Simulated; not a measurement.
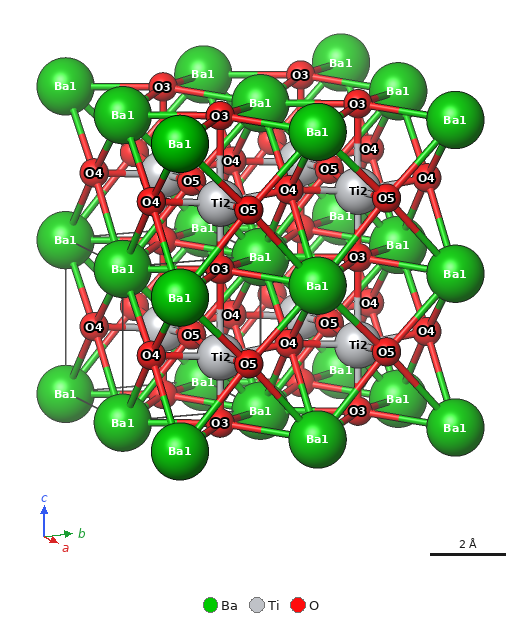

Fig. 1: The structure as given in the input (ball-and-stick view of the cell of the calculation, repeated 2 × 2 × 2, seen slightly off an axis; atoms are numbered from 1 in the order of the input).

# What a change does: band-structure calculation on BaTiO3

System: BaTiO3 (P4mm, 5 atoms in the cell).
Method of run 1: DFT PBE, scalar-relativistic, plane waves, PAW, no spin polarisation.

The structure derives from an entry of the Crystallography Open Database. Text and figures count atoms from 1; the logs count them from 0 in places.

## The input, run 1
```yaml
crystal:
  lattice:
    - [3.9852569514, 0.0, 0.0]
    - [0.0, 3.9852569514, 0.0]
    - [0.0, 0.0, 4.2022181556]
  atoms:
    - { symbol: Ba, position: [0.0, 0.0, -0.0106980007] }
    - { symbol: Ti, position: [0.5, 0.5, 0.472051632] }
    - { symbol: O, position: [0.5, 0.5, 0.040879762] }
    - { symbol: O, position: [0.5, 0.0, 0.5203833034] }
    - { symbol: O, position: [0.0, 0.5, 0.5203833034] }
basis:
  ecutwfc: 420
kpoints:
  mp_grid: { grid: [8, 8, 8] }
  band_path:
    path:
      - [[0.0, 0.0, 0.0], [0.0, 0.5, 0.0], [0.5, 0.5, 0.0], [0.0, 0.0, 0.0], [0.0, 0.0, 0.5], [0.0, 0.5, 0.5], [0.5, 0.5, 0.5], [0.0, 0.0, 0.5]]
      - [[0.0, 0.5, 0.0], [0.0, 0.5, 0.5]]
      - [[0.5, 0.5, 0.0], [0.5, 0.5, 0.5]]
    npoints: 14
hamiltonian:
  xc: pbe
scf:
  occupations: { method: gaussian, width: 0.02 }
  n_extra_bands: 12
output:
  forces: true
  stress: true
  eigenvalues: true
  populations: true
  dos: { projected: true, de: 0.02, nscf_kmesh: { grid: [12, 12, 12] } }
  bader: true
  write_density: true
  write_potential: true
  elf: true
  volumetric_format: npy
```

Launched with:
```bash
dft run input.yaml --threads 2 --pin off --max-ram 5120MiB --backend cpu --events-out ev --progress --plain --runs-dir out
```

Hardware: 2 threads of Arm Neoverse V1, 24 GiB of memory available, shared host.

## Output, shortened to warnings, some set-up lines, iterations and results (run 1)
```
Basis set: ecut = 420 eV, 1303 PW (Γ), exchange–correlation on 54×54×60 points (8 copies of the dense FFT grid, shifted against one another)
Symmetry: 8 space group operations
k-points: 75 of 512 (time reversal used)
Initial density: superposition of atomic densities (neutral atoms: chi_scale 0, normalization atom), corrected by the library's trained network
[...]
SCF iter   1: F=—  HF=-10159.618723 eV  |F-HF|=—  |Δ(HF+E_count)|=         —  Δρ=1.57e-3  dr2=1.23e-3  ethr=1.77e-3  ⟨swp⟩=6.9  Hψ=12790  notcnv=0  defer=49
SCF iter   2: F=—  HF=-10159.619295 eV  |F-HF|=—  |Δ(HF+E_count)|=   5.73e-4  Δρ=8.43e-4  dr2=3.65e-4  ethr=3.07e-6  ⟨swp⟩=2.0  Hψ=4522  notcnv=0  defer=305
SCF iter   3: F=—  HF=-10159.619422 eV  |F-HF|=—  |Δ(HF+E_count)|=   1.27e-4  Δρ=3.15e-4  dr2=5.90e-5  ethr=9.13e-7  ⟨swp⟩=2.3  Hψ=2726  notcnv=0  defer=305
SCF iter   4: F=—  HF=-10159.619149 eV  |F-HF|=—  |Δ(HF+E_count)|=   2.73e-4  Δρ=7.55e-5  dr2=4.16e-6  ethr=1.48e-7  ⟨swp⟩=2.9  Hψ=3586  notcnv=0  defer=305
SCF iter   5: F=—  HF=-10159.619149 eV  |F-HF|=—  |Δ(HF+E_count)|=   1.94e-7  Δρ=1.74e-5  dr2=2.24e-7  ethr=1.04e-8  ⟨swp⟩=2.6  Hψ=3107  notcnv=0  defer=305
SCF iter   6: F=-10159.619149 eV  HF=-10159.619149 eV  |F-HF|=1.02e-9  |Δ(HF+E_count)|=   3.32e-8  Δρ=3.84e-6  dr2=1.37e-8  ethr=2.50e-10  ⟨swp⟩=15.1  Hψ=19022  notcnv=0
SCF 1 converged in 6 iterations: F = -10159.619149 eV  dr2 = 1.37e-8
NSCF: frozen V_eff on 129 k-points
NSCF: frozen V_eff on 196 k-points
SCF converged after 6 iterations
Free energy (F): -10159.619149 eV
Harris-Foulkes:  -10159.619149 eV  (|F-HF|=1.02e-9)
Internal energy: -10159.619149 eV  (E = F + TS)
E sigma→0 (E₀):  -10159.619149 eV
Fermi energy:    10.894952 eV
--- Per-component energies (eV) ---
  E_band       = -161.653048
  E_kinetic    = 968.611631
  E_local      = -2178.310846  (includes V_loc(G=0)·N_el)
  E_nonlocal   = 203.759396
  E_hartree    = 849.394364
  E_xc         = -490.884635
  E_vxc        = -545.308455  (∫ρ·V_xc dr)
  E_paw        = -6744.632858  (= ΣΔE_a)
  E_vpaw       = -309.199442  (= ΣTr[D̂ρ^β])
  E_aug_tail   = 0.007430  (compensation charges beyond the density's cutoff)
  E_ewald      = -2767.563631
  E_smearing   = -0.000000  (= −TS)
  E_closure    = -0.000000  (closes the sum)
  Σ components = -10159.619149   (vs F -10159.619149, Δ=0.00e0)
--- Forces (eV/Å), atoms counted from 1 ---
  atom   1  Ba    -0.00000000     0.00000000    -0.00041726
  atom   2  Ti     0.00000000     0.00000000    -0.00062622
  atom   3  O      0.00000000     0.00000000     0.00075286
  atom   4  O     -0.00000000     0.00000000     0.00013832
  atom   5  O      0.00000000    -0.00000000     0.00013832
  max |Σ_I F_I| component: 1.40e-5 eV/Å
--- Stress (GPa, compression-positive) ---
       -0.004113       0.000000       0.000000
        0.000000      -0.004113       0.000000
        0.000000       0.000000       0.001234
  P = ⅓ Tr σ = -0.0023 GPa (-0.023 kbar)
--- Löwdin populations: 5 sites ---
  site symbol       q [e]
     0     Ba      8.2318
     1     Ti     10.8003
     2      O      6.8446
     3      O      6.8848
     4      O      6.8848
  spilling = 0.008845 (of n_electrons = 40.000000)
--- Bader charges: 5 sites ---
  site symbol  charge [e]  shift [e]
     0     Ba      1.5430     0.0000
     1     Ti      2.1901     0.0042
     2      O     -1.2132     0.0025
     3      O     -1.2600     0.0009
     4      O     -1.2600     0.0009
  estimated error of the sums over rays = 4.5e-4 e
```

Run 2 used a changed input.

## The two runs side by side

| quantity | run 1 | run 2 |
| --- | --- | --- |
| outcome | converged | converged |
| free energy per atom (eV) | −2031.9238 | −2005.4831 |
| gap on the mesh (eV) | 1.84 | 1.80 |
| pressure (GPa) | 0.00 | −5.86 |
| largest force (eV/Å) | 0.001 | 0.125 |
| SCF iterations | 6 | 6 |
| irreducible k-points | 75 | 75 |
| plane waves at Γ | 1303 | 1303 |
| wall time (shared host) | 55 s | 55 s |

Which change of the input explains these differences?

The change (lines with − go, lines with + come):
```diff
-  xc: pbe
+  xc: pbesol
```

The total energies belong to different methods, so their difference says nothing on which is more stable or more accurate. The gap on the mesh goes from 1.84 to 1.80 eV. The pressure goes from 0.00 to −5.86 GPa. The largest force goes from 0.001 to 0.125 eV/Å. The functional changes from PBE to PBEsol. Along LDA, PBEsol, PBE and RPBE the binding weakens and the preferred volume grows, so the same cell is under more pressure with the later ones. The number of SCF iterations is the same.

## Output, shortened to warnings, some set-up lines, iterations and results (run 2)
```
Basis set: ecut = 420 eV, 1303 PW (Γ), exchange–correlation on 54×54×60 points (8 copies of the dense FFT grid, shifted against one another)
Symmetry: 8 space group operations
k-points: 75 of 512 (time reversal used)
Initial density: superposition of atomic densities (neutral atoms: chi_scale 0, normalization atom), corrected by the library's trained network
[...]
SCF iter   1: F=—  HF=-10027.450816 eV  |F-HF|=—  |Δ(HF+E_count)|=         —  Δρ=1.64e-2  dr2=1.55e-1  ethr=1.77e-3  ⟨swp⟩=6.8  Hψ=12778  notcnv=0  defer=50
SCF iter   2: F=—  HF=-10027.420419 eV  |F-HF|=—  |Δ(HF+E_count)|=   3.04e-2  Δρ=6.20e-3  dr2=2.77e-2  ethr=3.87e-4  ⟨swp⟩=2.2  Hψ=3549  notcnv=0  defer=487
SCF iter   3: F=—  HF=-10027.415885 eV  |F-HF|=—  |Δ(HF+E_count)|=   4.53e-3  Δρ=1.20e-3  dr2=8.84e-4  ethr=6.92e-5  ⟨swp⟩=2.0  Hψ=2963  notcnv=0  defer=507
SCF iter   4: F=—  HF=-10027.415779 eV  |F-HF|=—  |Δ(HF+E_count)|=   1.06e-4  Δρ=3.36e-4  dr2=5.91e-5  ethr=2.21e-6  ⟨swp⟩=2.0  Hψ=3622  notcnv=0  defer=507
SCF iter   5: F=—  HF=-10027.415637 eV  |F-HF|=—  |Δ(HF+E_count)|=   1.41e-4  Δρ=3.93e-5  dr2=7.79e-7  ethr=1.48e-7  ⟨swp⟩=2.0  Hψ=3092  notcnv=0  defer=507
SCF iter   6: F=-10027.415638 eV  HF=-10027.415638 eV  |F-HF|=1.14e-9  |Δ(HF+E_count)|=   3.87e-7  Δρ=9.07e-6  dr2=6.36e-8  ethr=2.50e-10  ⟨swp⟩=16.2  Hψ=20672  notcnv=0
SCF 1 converged in 6 iterations: F = -10027.415638 eV  dr2 = 6.36e-8
  Residual-converged pass: ⟨swp⟩=1.0  Hψ=2703  notcnv=0  max |occ|·‖R‖ = 7.0e-9 eV (tolerance 1.0e-8 eV)  dr2=6.36e-8  dr2_onsite=3.19e-9  max |Δocc| = 0.0e0
NSCF: frozen V_eff on 129 k-points
NSCF: frozen V_eff on 196 k-points
SCF converged after 6 iterations
Free energy (F): -10027.415638 eV
Harris-Foulkes:  -10027.415638 eV  (|F-HF|=1.14e-9)
Internal energy: -10027.415638 eV  (E = F + TS)
E sigma→0 (E₀):  -10027.415638 eV
Fermi energy:    10.725827 eV
--- Per-component energies (eV) ---
  E_band       = -165.606167
  E_kinetic    = 965.035493
  E_local      = -2174.570923  (includes V_loc(G=0)·N_el)
  E_nonlocal   = 207.097522
  E_hartree    = 844.038646
  E_xc         = -485.177625
  E_vxc        = -541.643445  (∫ρ·V_xc dr)
  E_paw        = -6616.679192  (= ΣΔE_a)
  E_vpaw       = -309.615789  (= ΣTr[D̂ρ^β])
  E_aug_tail   = 0.007391  (compensation charges beyond the density's cutoff)
  E_ewald      = -2767.563631
  E_core_change = 0.396681  (= ΣΔE_core)
  E_smearing   = -0.000000  (= −TS)
  E_closure    = 0.000000  (closes the sum)
  Σ components = -10027.415638   (vs F -10027.415638, Δ=0.00e0)
--- Forces (eV/Å), atoms counted from 1 ---
  atom   1  Ba    -0.00000000     0.00000000    -0.03088829
  atom   2  Ti     0.00000000     0.00000000    -0.06977573
  atom   3  O      0.00000000     0.00000000     0.12509457
  atom   4  O     -0.00000000     0.00000000    -0.01220664
  atom   5  O      0.00000000    -0.00000000    -0.01220664
  max |Σ_I F_I| component: 1.73e-5 eV/Å
--- Stress (GPa, compression-positive) ---
       -5.925381       0.000000       0.000000
        0.000000      -5.925381       0.000000
        0.000000       0.000000      -5.738101
  P = ⅓ Tr σ = -5.8630 GPa (-58.630 kbar)
--- Löwdin populations: 5 sites ---
  site symbol       q [e]
     0     Ba      8.2378
     1     Ti     10.8237
     2      O      6.8295
     3      O      6.8688
     4      O      6.8688
  spilling = 0.009282 (of n_electrons = 40.000000)
--- Bader charges: 5 sites ---
  site symbol  charge [e]  shift [e]
     0     Ba      1.5331     0.0000
     1     Ti      2.1732     0.0044
     2      O     -1.2049     0.0026
     3      O     -1.2507     0.0009
     4      O     -1.2507     0.0009
  estimated error of the sums over rays = 4.7e-4 e
```

For run 2: The cell is under a tension of 5.9 GPa at this level, so it is not at its volume of zero pressure.
